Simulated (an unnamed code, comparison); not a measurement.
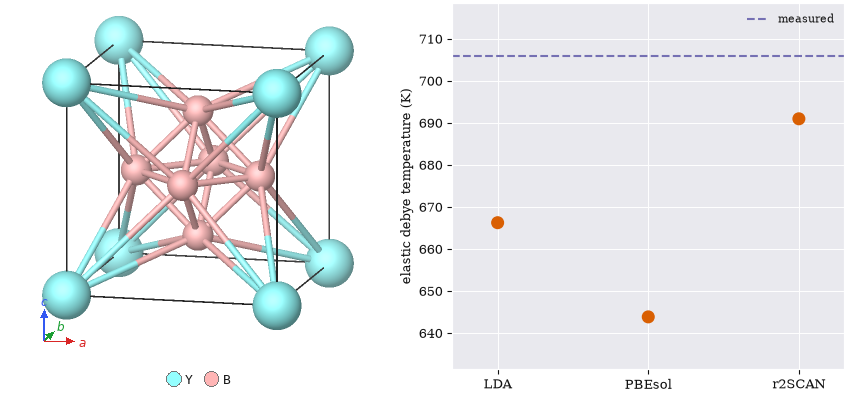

Method: density functional and related methods for the ideal system with static nuclei, beside a published experiment (unnamed code).

Cell as given: a = 4.113 Å, b = 4.113 Å, c = 4.113 Å, α = 90.00°, β = 90.00°, γ = 90.00°; 7 atoms.

Figure. Elastic Debye temperature by several levels of theory beside the measured value for YB₆ (CaB6-type cubic), space group Pm-3m (No. 221). The cell is drawn beside the plot.

The measurement: low-temperature specific heat; zone-melted single crystal, Tc 7.2 K.

Settings: LDA: 420 eV, k mesh 10×10×10, own relaxed cell; PBEsol: 420 eV, k mesh 10×10×10, own relaxed cell; r2SCAN: 500 eV, k mesh 10×10×10, own relaxed cell.

Where a cell is printed it is the start; the values come from the cell relaxed at the level named.

The measured value is 706 K. Nearest: r2SCAN. From nearest to farthest: r2SCAN 691.0 (−2.1 %); LDA 666.3 (−5.6 %); PBEsol 643.9 (−8.8 %) (values in K). All levels lie below the measurement.

Keep in mind: about the measurement: all-atom convention; 369 K if only acoustic modes are counted; about the measurement and the calculation: both are the low-temperature acoustic limit with all seven atoms counted; one comes from elastic constants, the other from specific heat.

Notes kept with the whole set of runs made for this paper; some concern runs or levels that aren't shown here:
- The crystal is metallic or has a gap under 0.25 eV in these runs, so it is treated with smearing and without the long-range dipole term; phonons and elastic constants depend on mesh and smearing, which were not converged separately.
- A check of the database entry that serves as start cell says: about 0.3 % long, ideal inner coordinate. It is no reference to that extent; relaxed levels don't depend on it.
- Plain PBE (with or without D3, U or spin-orbit coupling) is not among the levels shown.

Wall times, where recorded: LDA cell relaxation (7 atoms), 3.8 s on 4 threads; PBEsol cell relaxation (7 atoms), 6 s on 4 threads; r2SCAN cell relaxation (7 atoms), 11 s on 4 threads; LDA elastic-constant run (7 atoms), 41 s on 4 threads; PBEsol elastic-constant run (7 atoms), 2.1 min on 2 threads; r2SCAN elastic-constant run (7 atoms), 2.1 min on 4 threads; PBEsol phonon run, 17 min on 4 threads. They ran on various AMD EPYC and Arm Neoverse processors. The times give a sense of scale, and aren't a controlled comparison. The hosts were shared, and the unnamed code was a development build.
